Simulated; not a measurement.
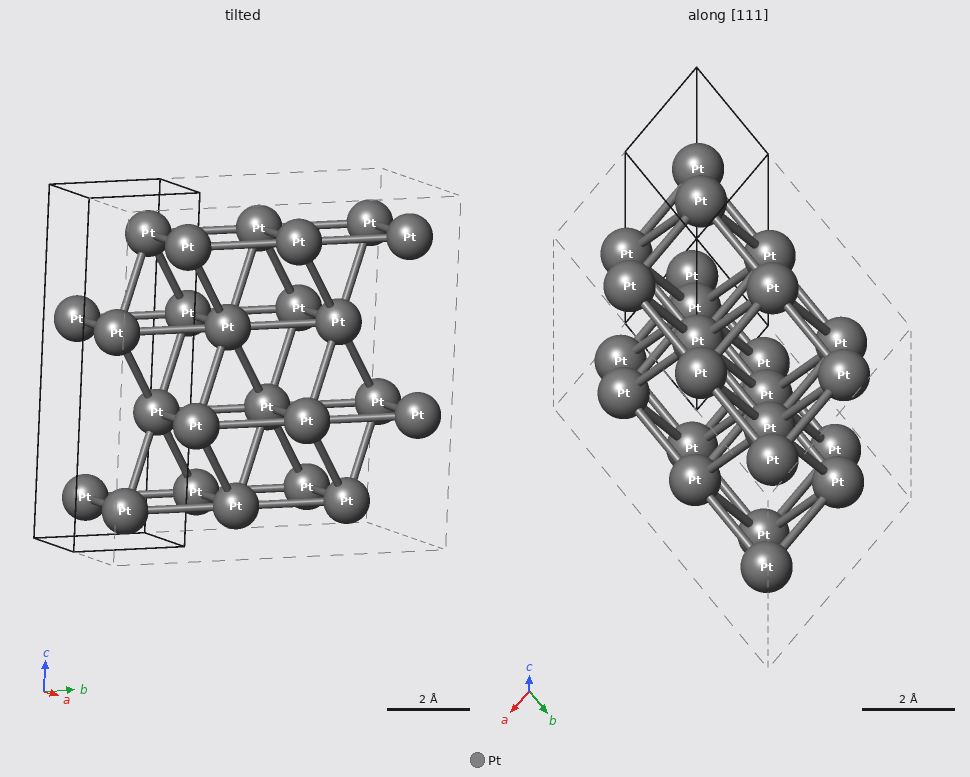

Crystal structure, ball-and-stick style, seen slightly off an axis and along [111]. The conventional unit cell (solid box) is repeated to 2×3×1 cells.

What can be read from this drawing?

The element is platinum. It belongs to space group P-1 (No. 2) and has a primitive triclinic lattice. The cell holds four atoms. Around each Pt lie eight Pt at about 2.5 to 2.8 Å. The bonds build a three-dimensional framework.

It derives from a structure listed in the Materials Project. The cell was then strained or its atoms displaced on purpose. An electronic-structure calculation with the program was run on it.

At this level of theory the run's own cell isn't at rest (force components up to 1.5 eV/Å), so its distances can differ from those at equilibrium, the more so the softer the solid.

The r2SCAN single point behind this (4 atoms in its input) took 84 s (wall time) on 2 threads of AMD EPYC 9R45 (Zen 5), with a peak memory of 3.8 GiB. The host was shared, so the time is rough. The program was a development build.
